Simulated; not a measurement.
Run report: WO$_{2}$, single-point calculation

WO$_{2}$ (P4₂/mnm, 6 atoms in the cell), computed with DFT LDA, scalar-relativistic, plane waves, PAW, PAW set soft_1, no spin polarisation.

The structure derives from an entry of the Crystallography Open Database. Figures and captions count atoms from 1; the log counts them from 0 in places.

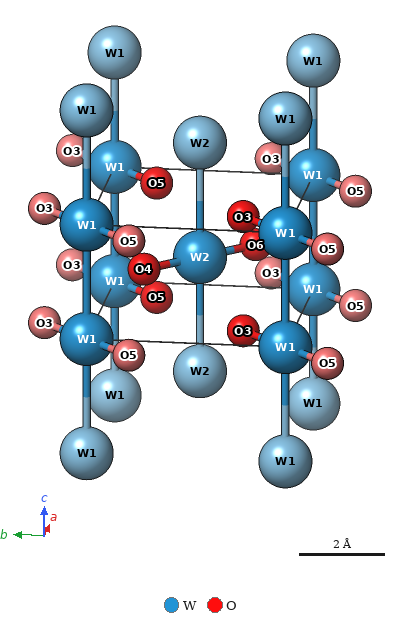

**Figure 1.** The structure (ball-and-stick view of the cell of the calculation, seen at an oblique angle; neighbours outside the cell are drawn fainter; atoms are numbered from 1 in the order of the input).

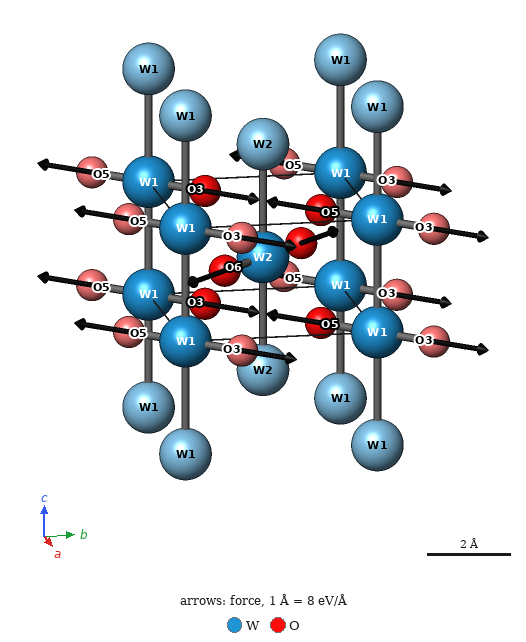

**Figure 2.** Forces on the atoms as black arrows (ball-and-stick view of the cell of the calculation, seen slightly off an axis; neighbours outside the cell are drawn fainter; atoms are numbered from 1 in the order of the input). The largest act on all 4 O atoms (13.02 eV/Å). The geometry is not a stationary point of this energy.

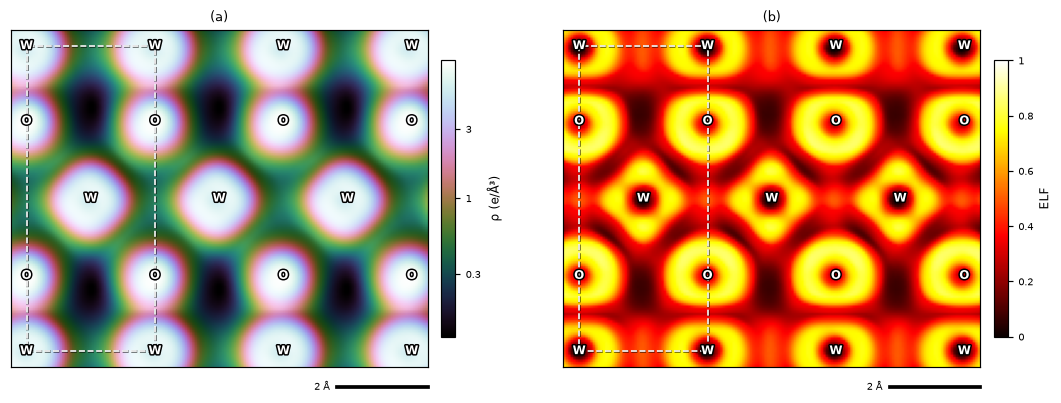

**Figure 3.** (a) valence electron density; (b) ELF on the (11̄0) plane of the conventional cell. W–O (1.66 Å): the density is about 1.9 e/Å³ at the midpoint; the ELF peaks at about 0.75 in the valence shell of O, 0.5 Å from its nucleus, and drops to about 0.30 between the two atoms (no shared pair; the contact is polar). W–W (2.83 Å): ρ at the midpoint is about 0.39 e/Å³; the ELF is about 0.45 at the midpoint (no shared electron pair). Away from the nuclei the density in this plane falls to 0.11 e/Å³ at its lowest. The strong features right at W lie inside the PAW spheres (semicore, d or f shells) and say nothing about bonding. Core electrons are frozen (PAW), so the fields are smoothed inside the atomic spheres.

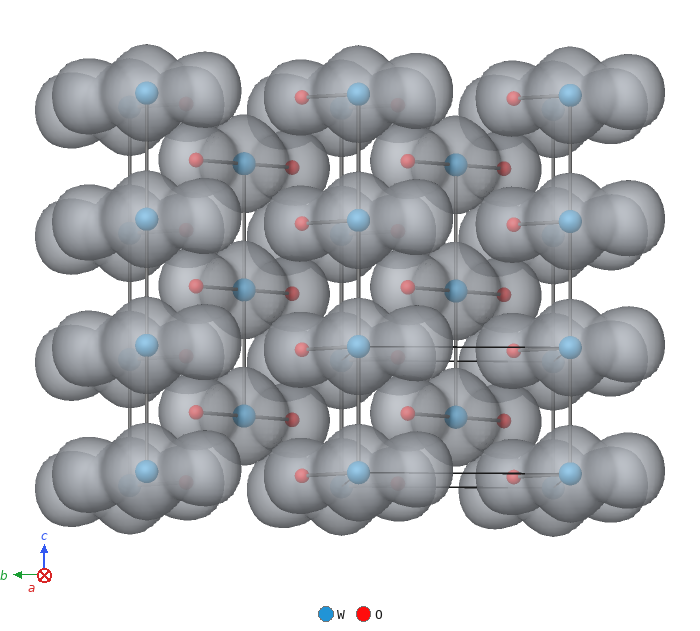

**Figure 4.** Isosurface of the valence pseudo-density at 0.6 e/Å³ (grey), seen at an oblique angle. Sticks mark near contacts. The outline is the cell set on symmetry axes. At this value the density breaks into separate islands; it holds about 80 % of the electrons treated as valence (semicore included). It is pinched off along the W–W (2.83 Å) contacts. On the grid the lowest density along these lines, outside the cores, is 1.8 e/Å³ (W–O, 1.66 Å) and 0.39 e/Å³ (W–W, 2.83 Å).

These pictures come from the run below.

**The input**
```yaml
crystal:
  lattice:
    - [4.7627740671, 0.0, 0.0]
    - [0.0, 4.7627740671, 0.0]
    - [0.0, 0.0, 2.8343268473]
  atoms:
    - { symbol: W, position: [0.0, 0.0, 0.0] }
    - { symbol: W, position: [0.5, 0.5, 0.5] }
    - { symbol: O, position: [0.2467615407, 0.2467615407, 0.0] }
    - { symbol: O, position: [0.2532384593, 0.7467615407, 0.5] }
    - { symbol: O, position: [0.7532384593, 0.7532384593, 0.0] }
    - { symbol: O, position: [0.7467615407, 0.2532384593, 0.5] }
basis:
  ecutwfc: 520.0
kpoints:
  mp_grid: { grid: [8, 8, 14] }
hamiltonian:
  xc: lda
  pseudopotentials: { kind: paw, paw: { folder: soft_1 } }
scf:
  occupations: { method: gaussian, width: 0.15 }
output:
  forces: true
  stress: true
  eigenvalues: true
  write_density: true
  write_potential: true
  elf: true
  volumetric_format: npy
```

Command:
```bash
dft run input.yaml --threads 4 --pin off --max-ram 8192MiB --backend cpu --events-out ev --progress --plain --runs-dir out
```

**The program's output**
```
Warning: [file] the record states the generating functional pbe (its physics header spells it `PBE`), which answers neither for hamiltonian.xc's functional nor for the lda family's — results may be inconsistent (PPs are generated against a specific XC)
Warning: [file] the record states the generating functional pbe (its physics header spells it `PBE`), which answers neither for hamiltonian.xc's functional nor for the lda family's — results may be inconsistent (PPs are generated against a specific XC)
Engine: dft, aarch64-unknown-linux-gnu
Pseudopotentials: kind: paw
Pseudopotential: W, paw, valence charge 14, recommended cutoff 420 eV (normal), [file]
Pseudopotential: O, paw, valence charge 6, recommended cutoff 420 eV (normal), [file]
Functional definition: SPW92
  exchange = slater_x
  correlation = pw_c
Crystal: 6 atoms, lattice volume = 64.294 Å³
Basis set: ecut = 520 eV, 1747 PW (Γ)
Bands: 32, of which v1, the nominal top of the filled ones, is band 26 counted from 1 (25 counted from 0)
Symmetry: 16 space group operations
Space group: P42/mnm (ITA 136), of the structure as read, at distance tolerance 4.0e-5 Å
k-points: 120 of 896
Non-local potential: W, projectors of the file, l = 0: 3, l = 1: 2, l = 2: 2, l = 3: 1
Non-local potential: O, projectors of the file, l = 0: 2, l = 1: 2, l = 2: 1
PAW form: soft (Blöchl's): semilocal exchange-correlation on the pseudo side does not see the compensation charge
PAW frozen core: W, regenerated for the run's functional, and the local potential with it (the file was generated under x = pbe(κ = 0.804, μ = 0.2195149727645171), c = pbe(β = 0.06672455060314922))
PAW frozen core: O, regenerated for the run's functional, and the local potential with it (the file was generated under x = pbe(κ = 0.804, μ = 0.2195149727645171), c = pbe(β = 0.06672455060314922))
PAW one-centre angular grid: W, 590 points (default); XC on 64 Gauss nodes
PAW one-centre angular grid: O, 110 points (default); XC on 64 Gauss nodes
Initial density: superposition of atomic densities (chi_scale 0.1, normalization cell, long waves kept (reshape's long-wave potential 0.00 eV rms))
Initial wavefunctions: pseudopotential atomic-orbital guess
Functional: x = slater, c = lda
SCF iter   1: F=—  HF=-22479.613774 eV  |F-HF|=—  |Δ(HF+E_count)|=         —  Δρ=1.06e-1  dr2=4.98e0  ethr=3.10e-3  ⟨swp⟩=5.4  Hψ=15142  notcnv=0
preconditioner: auto → Kerker (q_TF=auto, 2.633 Å⁻¹)  [metal: Δε(μ)=0.007 eV  Ē_g=12.118 eV  σ=0.150 eV  W_gap=0.03  n_scr=18 (ndim 8)  ℏωp=27.8 eV  f_vac=0.000  D(μ)=3.80/eV (n_scr^D=38)]
SCF iter   2: F=—  HF=-22478.413607 eV  |F-HF|=—  |Δ(HF+E_count)|=    1.20e0  Δρ=4.66e-2  dr2=1.01e0  ethr=3.10e-3  ⟨swp⟩=2.0  Hψ=7567  notcnv=0  defer=96
SCF iter   3: F=—  HF=-22478.101984 eV  |F-HF|=—  |Δ(HF+E_count)|=   3.12e-1  Δρ=1.90e-2  dr2=2.56e-1  ethr=1.94e-3  ⟨swp⟩=2.8  Hψ=6208  notcnv=0  defer=96
SCF iter   4: F=—  HF=-22478.022047 eV  |F-HF|=—  |Δ(HF+E_count)|=   7.99e-2  Δρ=5.48e-3  dr2=2.82e-2  ethr=4.92e-4  ⟨swp⟩=2.5  Hψ=6820  notcnv=0  defer=97
SCF iter   5: F=—  HF=-22478.015719 eV  |F-HF|=—  |Δ(HF+E_count)|=   6.33e-3  Δρ=1.30e-3  dr2=1.37e-3  ethr=5.41e-5  ⟨swp⟩=2.4  Hψ=5889  notcnv=0  defer=97
SCF iter   6: F=—  HF=-22478.015670 eV  |F-HF|=—  |Δ(HF+E_count)|=   4.91e-5  Δρ=2.77e-4  dr2=4.22e-5  ethr=2.64e-6  ⟨swp⟩=2.5  Hψ=5857  notcnv=0  defer=97
SCF iter   7: F=—  HF=-22478.015677 eV  |F-HF|=—  |Δ(HF+E_count)|=   6.62e-6  Δρ=5.74e-5  dr2=1.83e-6  ethr=8.11e-8  ⟨swp⟩=2.6  Hψ=5808  notcnv=0  defer=99
SCF iter   8: F=-22478.015677 eV  HF=-22478.015677 eV  |F-HF|=9.53e-10  |Δ(HF+E_count)|=   1.61e-7  Δρ=7.96e-6  dr2=2.44e-8  ethr=1.92e-10  ⟨swp⟩=10.0  Hψ=27405  notcnv=0
SCF 1 converged in 8 iterations: F = -22478.015677 eV  dr2 = 2.44e-8
  greatest PAW one-centre occupation: 0.999 electrons in one spin orbital (limit 2), on the W atom at site 1 (counted from 0), in its partial waves of l = 0
SCF converged after 8 iterations
Free energy (F): -22478.015677 eV
Harris-Foulkes:  -22478.015677 eV  (|F-HF|=9.53e-10)
Internal energy: -22477.974566 eV  (E = F + TS)
E sigma→0 (E₀):  -22477.995121 eV
Entropy (-TS):   -0.041111 eV (-6.852 meV/atom)
Fermi energy:    15.737042 eV
--- Per-component energies (eV) ---
  E_band       = -331.652217
  E_kinetic    = 1539.163962
  E_local      = -3017.438653  (includes V_loc(G=0)·N_el)
  E_nonlocal   = 185.747805
  E_hartree    = 1153.343774
  E_xc         = -814.731383
  E_vxc        = -826.535275  (∫ρ·V_xc dr)
  E_paw        = -17262.167574  (= ΣΔE_a)
  E_vpaw       = -519.278595  (= ΣTr[D̂ρ^β])
  E_aug_tail   = 0.001045  (compensation charges beyond the density's cutoff)
  E_ewald      = -4262.847726
  E_core_change = 0.954185  (= ΣΔE_core)
  E_smearing   = -0.041111  (= −TS)
  E_closure    = -0.000000  (closes the sum)
  Σ components = -22478.015677   (vs F -22478.015677, Δ=0.00e0)
--- Forces (eV/Å), atoms counted from 1 ---
  atom   1  W      0.00000000    -0.00000000     0.00000000
  atom   2  W      0.00000000     0.00000000     0.00000000
  atom   3  O      9.20770713     9.20770713     0.00000000
  atom   4  O     -9.20770713     9.20770713     0.00000000
  atom   5  O     -9.20770713    -9.20770713     0.00000000
  atom   6  O      9.20770713    -9.20770713     0.00000000
  max |Σ_I F_I| component: 5.33e-15 eV/Å
--- Stress (GPa, compression-positive) ---
       92.969950       0.000000       0.000000
        0.000000      92.969950       0.000000
        0.000000       0.000000     -22.658450
  P = ⅓ Tr σ = 54.4271 GPa (544.271 kbar)
--- Band table (eV; the first three rows and the last of 120) ---
  k-point 0: bands = ["-60.1583", "-60.1533", "-25.7792", "-25.7792", "-24.4179", "-24.4179", "-23.8838", "-23.8428", "-7.2304", "-6.3576", "-4.0430", "-4.0430", "4.4099", "5.0446", "5.1727", "8.1727", "8.1727", "9.2818", "9.2818", "9.7538", "10.0626", "10.6729", "10.9605", "10.9605", "11.2433", "12.3959", "15.6592", "15.6592", "15.7027", "17.3101", "17.6903", "19.6279"]
  k-point 1: bands = ["-60.1563", "-60.1514", "-25.7754", "-25.7754", "-24.4131", "-24.4131", "-23.9186", "-23.8790", "-7.1906", "-6.3396", "-4.0466", "-4.0466", "4.4659", "5.1042", "5.2514", "8.0058", "8.0058", "9.3513", "9.3513", "9.4852", "10.0048", "10.4720", "10.8595", "10.8595", "11.5443", "12.5878", "15.6996", "15.6996", "15.7525", "17.5104", "17.7597", "19.5855"]
  k-point 2: bands = ["-60.1508", "-60.1462", "-25.7649", "-25.7649", "-24.3996", "-24.3996", "-24.0151", "-23.9795", "-7.0772", "-6.2902", "-4.0572", "-4.0572", "4.6194", "5.2811", "5.4629", "7.6259", "7.6259", "8.9191", "9.4659", "9.4659", "9.8314", "9.9734", "10.5869", "10.5869", "12.2629", "13.1331", "15.8332", "15.8332", "15.9000", "17.9293", "18.0372", "19.4580"]
  k-point 119: bands = ["-60.1169", "-60.1169", "-25.7047", "-25.7047", "-24.5465", "-24.5465", "-24.3213", "-24.3213", "-6.1101", "-6.1101", "-4.2230", "-4.2230", "5.6442", "5.6442", "6.0932", "6.0932", "7.1383", "7.1383", "8.3445", "8.3445", "8.8426", "8.8426", "10.3196", "10.3196", "16.2346", "16.2346", "17.0654", "17.0654", "17.6748", "17.6748", "18.4690", "18.4690"]
```

**Results in brief**

| quantity | value |
| --- | --- |
| outcome | converged |
| space group (tolerance 0.01 Å) | P4₂/mnm (136) |
| electrons treated | 52 |
| free energy | −22478.0157 eV |
| Fermi energy | 15.737 eV |
| gap on the k-point mesh | none (metallic) |
| pressure | 54.43 GPa |
| largest force (length of the vector) | 13.022 eV/Å |
| hardware | 4 threads of Arm Neoverse V2, 24 GiB of memory available, shared host |
| wall time | 5.3 s (CPU time 20 s) |
| peak memory | 0.53 GiB |

The program warns: the PAW datasets were made with another functional. Spin–orbit coupling is left out, which matters for W.
